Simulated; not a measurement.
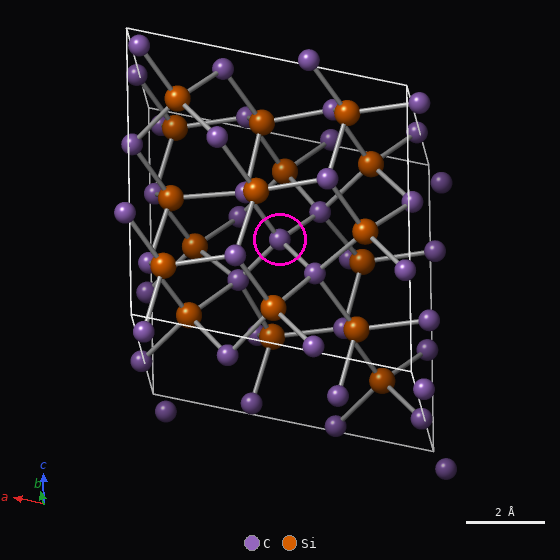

Ball-and-stick drawing of the structure, looking from a general direction. The supercell is drawn as a box. The host is SiC, in a cell of 36 sites, and the cell is neutral. A ring marks the defect's site.

**Spot the defect.**

Carbon on a silicon site (an antisite). It is bonded to four C in a tetrahedral arrangement at about 1.7 Å.

The atoms were relaxed in the host's cell with the program, DFT PBE, scalar-relativistic, plane waves, PAW.

The PBE relaxation behind this (36 atoms in its input) took 39 s on 4 threads of Arm Neoverse V2, with a peak memory of 1 GiB. The machine was shared, and the program was a development build.
